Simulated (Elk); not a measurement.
ZnAg: density-of-states calculation (part 1 of 2)

- system: ZnAg (8 atoms in the cell)
- method: DFT, PBE, all-electron APW+lo, core hole, Dirac cores, scalar-relativistic bands, no spin polarisation (Elk 11.2.3 (patched build))

The structure derives from an entry of the Crystallography Open Database. It belongs to a series of runs on one base structure; here: hole of 1 electron in 3p3/2 of atom 5 (Ag).

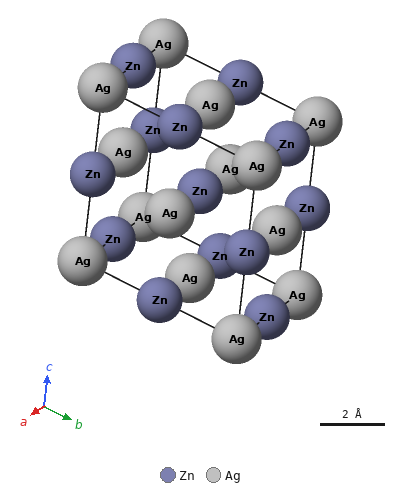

Fig. 1: The structure as given in the input (spheres-only view of the cell of the calculation, seen slightly off an axis).

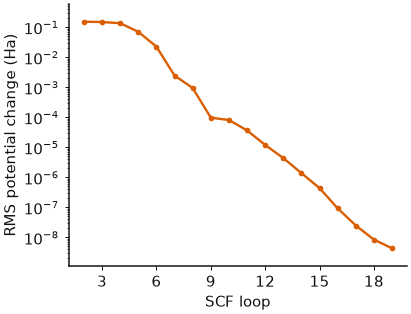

Fig. 2: Convergence of the self-consistent field: RMS potential change against the SCF loop. The residual falls at every step.

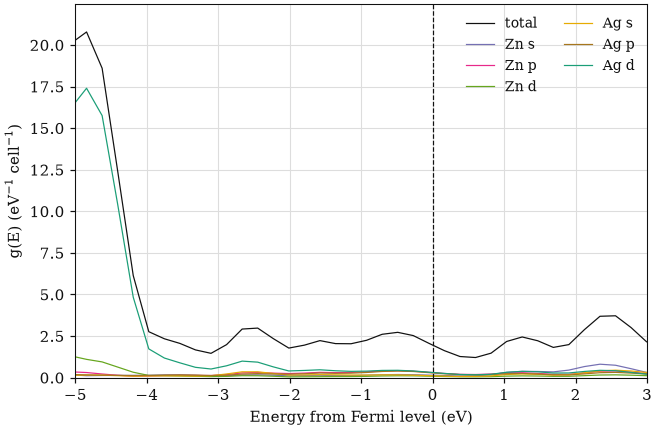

Fig. 3: Density of states (resolved by atom and angular momentum inside the muffin-tin spheres), with energies from the Fermi level.

The input and output of the run follow.

The input (elk.in)
```
tasks
  0
  10

xctype
  20

rgkmax
  7.0

gmaxvr
  12.0

lmaxapw
  8

lmaxo
  6

lmaxi
  3

nrmtscf
  1.5

nempty
  10

epspot
  1e-06

epsengy
  1e-05

maxscl
  120

lradstp
  4

swidth
  0.003

sppath
  './'

avec
  -5.96397564932 5.96397564932 5.96397564932
  5.96397564932 -5.96397564932 5.96397564932
  5.96397564932 5.96397564932 -5.96397564932

atoms
  3
  'Zn.in'
  4
  0.500000000000 0.000000000000 0.000000000000   0.000 0.000 0.000
  0.000000000000 0.500000000000 0.000000000000   0.000 0.000 0.000
  0.000000000000 0.000000000000 0.500000000000   0.000 0.000 0.000
  0.500000000000 0.500000000000 0.500000000000   0.000 0.000 0.000
  'Ag_h1.in'
  1
  0.000000000000 0.000000000000 0.000000000000   0.000 0.000 0.000
  'Ag.in'
  3
  0.500000000000 0.500000000000 0.000000000000   0.000 0.000 0.000
  0.500000000000 0.000000000000 0.500000000000   0.000 0.000 0.000
  0.000000000000 0.500000000000 0.500000000000   0.000 0.000 0.000

ngridk
  6 6 6

wplot
  150 100 1
  -0.45 0.75
```

Species file Zn.in
```
 'Zn'                                       : spsymb
 'zinc'                                     : spname
  -30.0000                                  : spzn
   119233.3130                              : spmass
  0.365148E-06    2.3500    37.9880    500    : rminsp, rmt, rmaxsp, nrmt
  10                                        : nstsp
   1   0   1   2.00000  T                   : nsp, lsp, ksp, occsp, spcore
   2   0   1   2.00000  T
   2   1   1   2.00000  T
   2   1   2   4.00000  T
   3   0   1   2.00000  T
   3   1   1   2.00000  F
   3   1   2   4.00000  F
   3   2   2   4.00000  F
   3   2   3   6.00000  F
   4   0   1   2.00000  F
   1                                        : apword
    0.1500   0  F                           : apwe0, apwdm, apwve
   0                                        : nlx
   5                                        : nlorb
   0   2                                    : lorbl, lorbord
    0.1500   0  F                           : lorbe0, lorbdm, lorbve
    0.1500   1  F
   1   2                                    : lorbl, lorbord
    0.1500   0  F                           : lorbe0, lorbdm, lorbve
    0.1500   1  F
   2   2                                    : lorbl, lorbord
    0.1500   0  F                           : lorbe0, lorbdm, lorbve
    0.1500   1  F
   1   2                                    : lorbl, lorbord
    0.1500   0  F                           : lorbe0, lorbdm, lorbve
   -3.0221   0  T
   2   2                                    : lorbl, lorbord
    0.1500   0  F                           : lorbe0, lorbdm, lorbve
   -0.3778   0  T
```

Species file Ag.in
```
 'Ag'                                       : spsymb
 'silver'                                   : spname
  -47.0000                                  : spzn
   196631.6998                              : spmass
  0.291730E-06    2.5500    45.2731    600    : rminsp, rmt, rmaxsp, nrmt
  15                                        : nstsp
   1   0   1   2.00000  T                   : nsp, lsp, ksp, occsp, spcore
   2   0   1   2.00000  T
   2   1   1   2.00000  T
   2   1   2   4.00000  T
   3   0   1   2.00000  T
   3   1   1   2.00000  T
   3   1   2   4.00000  T
   3   2   2   4.00000  T
   3   2   3   6.00000  T
   4   0   1   2.00000  F
   4   1   1   2.00000  F
   4   1   2   4.00000  F
   4   2   2   4.00000  F
   4   2   3   6.00000  F
   5   0   1   1.00000  F
   1                                        : apword
    0.1500   0  F                           : apwe0, apwdm, apwve
   0                                        : nlx
   6                                        : nlorb
   0   2                                    : lorbl, lorbord
    0.1500   0  F                           : lorbe0, lorbdm, lorbve
    0.1500   1  F
   1   2                                    : lorbl, lorbord
    0.1500   0  F                           : lorbe0, lorbdm, lorbve
    0.1500   1  F
   2   2                                    : lorbl, lorbord
    0.1500   0  F                           : lorbe0, lorbdm, lorbve
    0.1500   1  F
   0   2                                    : lorbl, lorbord
    0.1500   0  F                           : lorbe0, lorbdm, lorbve
   -3.4920   0  T
   1   2                                    : lorbl, lorbord
    0.1500   0  F                           : lorbe0, lorbdm, lorbve
   -2.0961   0  T
   2   2                                    : lorbl, lorbord
    0.1500   0  F                           : lorbe0, lorbdm, lorbve
   -0.2735   0  T
```

Launched with:
```bash
OMP_NUM_THREADS=2 elk
```

Standard output
```
┌─────────────────────────────────┐
│ Elk code version 11.2.3 started │
└─────────────────────────────────┘

Info(readinput): the functional depends on the density's gradient
 twice the muffin-tin radial points are taken where nrmtscf is not given

┌──────────────────┐
│ Current task : 0 │
└──────────────────┘

Warning(gndstate): core states of species 1 leak from the muffin-tin :   0.1078723282E-03

┌───────────────────┐
│ Current task : 10 │
└───────────────────┘

Info(writedos):
 Total density of states written to TDOS.OUT

 Partial density of states written to PDOS_Sss_Aaaaa.OUT
 for all species and atoms

 Spin-quantisation axis :    0.000000000       0.000000000       1.000000000

 Eigenvalues of a random matrix symmetrised with the site
 symmetries in the Yₗₘ basis written to ELMIREP.OUT for all
 species and atoms. Degenerate eigenvalues correspond to
 irreducible representations of each site symmetry group

 Interstitial density of states written to IDOS.OUT

 Fermi energy is at zero in plots

 DOS units are states/Hartree/unit cell

┌──────────────────┐
│ Elk code stopped │
└──────────────────┘
```

INFO.OUT (set-up, first and last loops)
```
┌─────────────────────────┐
│ Elk code version 11.2.3 │
└─────────────────────────┘

All units are atomic (Hartree, Bohr, etc.)

┌─────────────────────────────────────────────────┐
│ Ground-state run starting from atomic densities │
└─────────────────────────────────────────────────┘

Lattice vectors :
  -5.963975649       5.963975649       5.963975649
   5.963975649      -5.963975649       5.963975649
   5.963975649       5.963975649      -5.963975649

Reciprocal lattice vectors :
 -0.1677975542E-16  0.5267614823      0.5267614823
  0.5267614823     -0.1677975542E-16  0.5267614823
  0.5267614823      0.5267614823     -0.1677975542E-16

Unit cell volume      :    848.5307318
Brillouin zone volume :   0.2923290862

Muffin-tin inner radius fraction :   0.1000000000E-01

Nuclei treated as point charges

Species : 1 (Zn)
 parameters loaded from : Zn.in
 name : zinc
 nuclear charge    :   -30.00000000
 electronic charge :    30.00000000
 atomic mass :    119233.3130
 muffin-tin radius :    2.350000000
 number of radial points in muffin-tin :    749
 inner part over the whole radius :   0.9616801211E-02
 number on inner part of muffin-tin    :    533
 approximate nuclear radius :   0.7484757725E-04
 number of mesh points to nuclear radius :    267
 atomic positions (lattice), magnetic fields (Cartesian) :
  1 :   0.50000000  0.00000000  0.00000000    0.00000000  0.00000000  0.00000000
  2 :   0.00000000  0.50000000  0.00000000    0.00000000  0.00000000  0.00000000
  3 :   0.00000000  0.00000000  0.50000000    0.00000000  0.00000000  0.00000000
  4 :   0.50000000  0.50000000  0.50000000    0.00000000  0.00000000  0.00000000

Species : 2 (Ag_h1)
 parameters loaded from : Ag_h1.in
 name : silver
 nuclear charge    :   -47.00000000
 electronic charge :    47.00000000
 atomic mass :    196631.6998
 muffin-tin radius :    2.550000000
 number of radial points in muffin-tin :    897
 inner part over the whole radius :   0.9957741313E-02
 number on inner part of muffin-tin    :    645
 approximate nuclear radius :   0.8648227117E-04
 number of mesh points to nuclear radius :    334
 atomic positions (lattice), magnetic fields (Cartesian) :
  1 :   0.00000000  0.00000000  0.00000000    0.00000000  0.00000000  0.00000000

Species : 3 (Ag)
 parameters loaded from : Ag.in
 name : silver
 nuclear charge    :   -47.00000000
 electronic charge :    47.00000000
 atomic mass :    196631.6998
 muffin-tin radius :    2.550000000
 number of radial points in muffin-tin :    897
 inner part over the whole radius :   0.9957741313E-02
 number on inner part of muffin-tin    :    645
 approximate nuclear radius :   0.8648227117E-04
 number of mesh points to nuclear radius :    334
 atomic positions (lattice), magnetic fields (Cartesian) :
  1 :   0.50000000  0.50000000  0.00000000    0.00000000  0.00000000  0.00000000
  2 :   0.50000000  0.00000000  0.50000000    0.00000000  0.00000000  0.00000000
  3 :   0.00000000  0.50000000  0.50000000    0.00000000  0.00000000  0.00000000

Total number of atoms per unit cell :    8
Total muffin-tin volume :    495.2699874
 ratio of muffin-tin to unit cell volume :   0.5836794931

Spin treatment :
 spin-unpolarised

Number of Bravais lattice symmetries :   48
Number of crystal symmetries         :   48
Crystal has inversion symmetry
Real symmetric eigensolver will be used

k-point grid :      6     6     6
k-point offset :    0.000000000       0.000000000       0.000000000
k-point set is reduced with full crystal symmetry group
Total number of k-points :       16

Muffin-tin radius times maximum |G+k| :    7.000000000
 using average radius
Maximum |G+k| for APW functions       :    2.857142857
Maximum (1/2)|G+k|²                   :    4.081632653
Maximum |G| for potential and density :    12.00000000
Constant for pseudocharge density :    8
 order of it for each species :   15  15  15
 order of it for pair densities of each species (exact exchange by exxq0 0: 15) :    9  11  11
Radial integration step length :    4

G-vector grid sizes :     40    40    40
Number of G-vectors :    24835

Maximum angular momentum used for
 APW functions            :    8
 outer part of muffin-tin :    6
 inner part of muffin-tin :    3

Total nuclear charge    :   -308.0000000
Total core charge       :    159.0000000
Total valence charge    :    149.0000000
Total excess charge     :    0.000000000
Total electronic charge :    308.0000000

Effective Wigner radius, rₛ :   0.8696464933

Number of empty states         :     80
Total number of valence states :    155
Total number of core states    :    160

Third-order local-orbitals added for an l without core states : T
Total number of local-orbitals :    160

Exchange-correlation functional :     20     0     0
 Perdew-Burke-Ernzerhof, Phys. Rev. Lett. 77, 3865 (1996)
 gradient requirement :    1
 generalised gradient approximation (GGA)

Smearing type :    3
 Fermi-Dirac
Smearing width :   0.3000000000E-02
Effective electronic temperature (K) :    947.3250744

Mixing type :    3
 Broyden mixing, J. Phys. A: Math. Gen. 17, L317 (1984)

Kohn-Sham potential initialised from atomic data

┌──────────────────────────────┐
│ Self-consistent loop started │
└──────────────────────────────┘

┌─────────────────┐
│ Loop number : 1 │
└─────────────────┘
```

A run of the Elk calculation behind this (8 atoms in its input) took 69 s of wall time on 2 threads of Arm Neoverse V1. The host was shared with other jobs.
